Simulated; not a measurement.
Consider LiZn24O24 (cell with a defect).

LiZn24O24 (cell with a defect), 49 atoms, a = 8.43 Å, b = 8.43 Å, c = 8.43 Å, α = 84.74°, β = 84.74°, γ = 84.74°.

The program warned that a starting moment wasn't kept; spin-polarised, but the moments vanished.

Level of theory: DFT PBE, scalar-relativistic, plane waves, PAW.

Question: Predict the valence pseudo-density and electron localisation function between the atoms.

Answer: Zn–O (1.96 Å): the density is about 0.62 e/Å³ at the midpoint; the ELF peaks at about 0.85 in the valence shell of O, 0.6 Å from its nucleus, and is about 0.25 at the midpoint (no localised pair shows between them).
Zn–O (2.00 Å): the density is about 0.57 e/Å³ at the midpoint; the ELF peaks at about 0.85 in the valence shell of O, 0.6 Å from its nucleus, and is about 0.25 at the midpoint; no shared electron pair shows on this line.
Zn–O (2.01 Å): the density is about 0.55 e/Å³ at the midpoint; the ELF peaks at about 0.85 in the valence shell of O, 0.6 Å from its nucleus, and is about 0.25 at the midpoint; no localised pair shows between them.

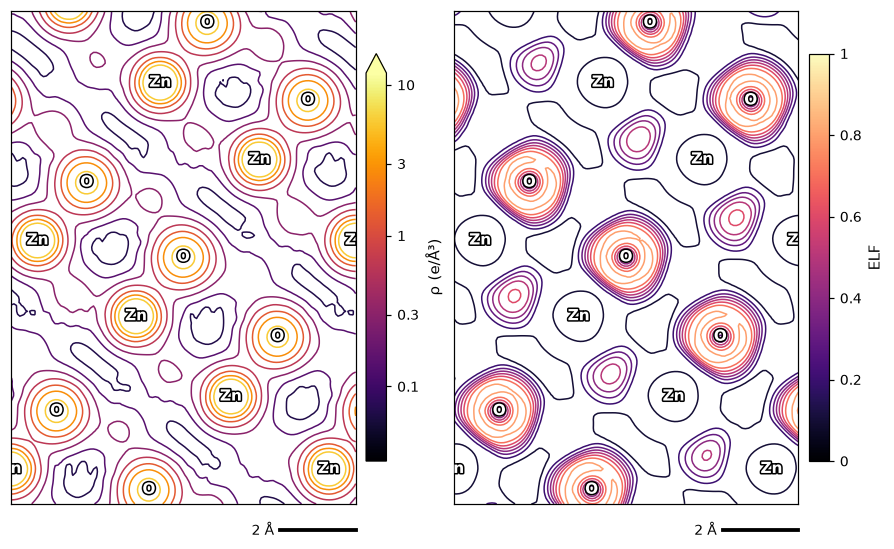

Computed valence pseudo-density and electron localisation function on the (11̄0) plane of the calculation cell, in this order. Atoms just off the plane (Zn, 0.9 Å away and O, 0.9 Å away) can leave unmarked features too.

In a PAW calculation such maps are meaningful between the atoms, not at the nuclei.

Cost: a run of the PBE relaxation behind this (49 atoms in its input) took 5.4 min of wall time on 4 threads of Intel Xeon 6975P-C (Granite Rapids), with a peak memory of 3.9 GiB. Command: `dft run input.yaml --threads 4 --pin off --max-ram 10240MiB --backend cpu --events-out ev --progress --plain --runs-dir out`. The host was shared with other jobs. The program was a development build.
